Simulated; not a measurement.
Input file:

```
crystal:
  lattice:
    - [0.0, 1.7104984133, 1.7738239275]
    - [1.7738239275, 0.0, 1.7738239275]
    - [1.7738239275, 1.7104984133, 0.0]
  atoms:
    - { symbol: B, position: [0.0, 0.0, 0.0] }
    - { symbol: "N", position: [0.75, 0.75, 0.75] }
basis:
  ecutwfc: 520.0
kpoints:
  mp_grid: { grid: [12, 12, 12] }
hamiltonian:
  xc: pbe
scf:
  occupations: { method: gaussian, width: 0.05 }
output:
  forces: true
  stress: true
  eigenvalues: true
  write_density: true
  write_potential: true
  elf: true
  volumetric_format: npy
```

Run with:

```sh
dft run input.yaml --threads 1 --pin off --max-ram 2048MiB --backend cpu --events-out ev --progress --plain --runs-dir out
```

Below, planes, directions and counts refer to the conventional cell (a = 2.51 Å, b = 2.51 Å, c = 3.42 Å, α = 90.00°, β = 90.00°, γ = 90.00°).

Space group I-4m2; a cell that goes back to a database of computed crystals (as listed there, or changed since), not necessarily the ambient phase; computed pressure about 45 GPa in this cell.

The calculation used an electronic-structure code, DFT PBE, scalar-relativistic, plane waves, PAW.

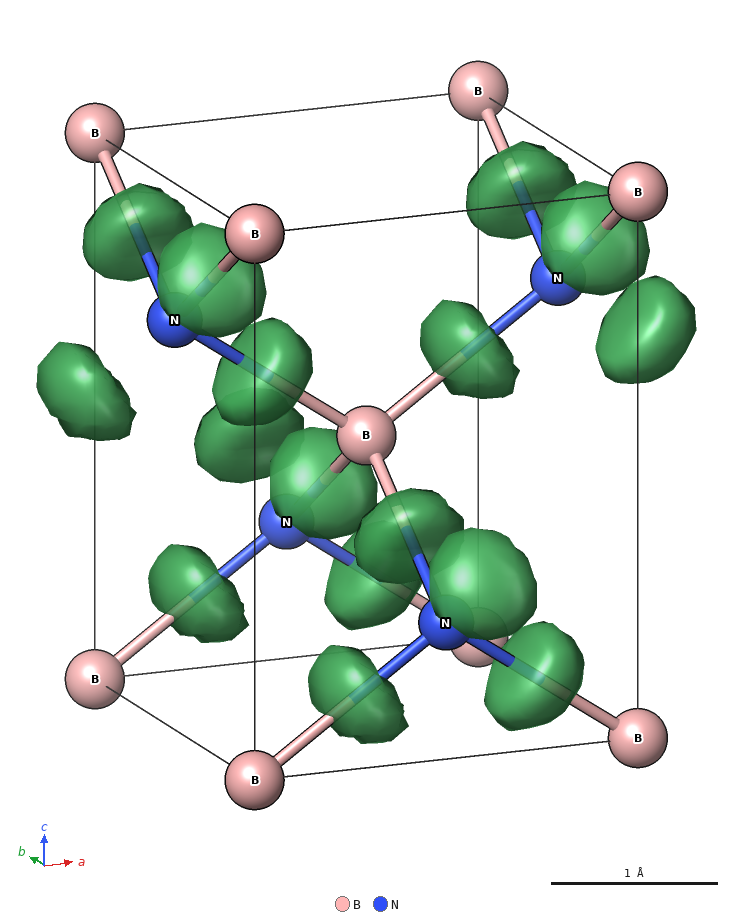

BN. Isosurface of the electron localisation function at 0.85 (green), seen slightly off an axis. Core shells and regions of very low density are left out. Sticks mark near contacts.

Core electrons are frozen (PAW), and the valence fields are smoothed inside the atomic spheres.

### Identify the bonds, lone pairs and shells in this picture.

The ELF exceeds this value in eight regions between bonded B–N atoms (shared pairs), counted in one cell of 4 atoms. Regions shared between cells count once. Along the contacts the grid gives the following. B–N (1.52 Å): the ELF peaks at about 0.95 between the atoms: a polar covalent bond.

### Metal or insulator at this level of theory?

It is gapped, with a Kohn–Sham gap of 3.9 eV on the k-point mesh (the band edges may lie off the mesh, which would make the gap smaller).

Cost: the PBE single point behind this (2 atoms in its input) took 1 s of wall time on one thread of AMD EPYC 9R45 (Zen 5), with a peak memory of 0.33 GiB. The host was shared, and the program was a development build.
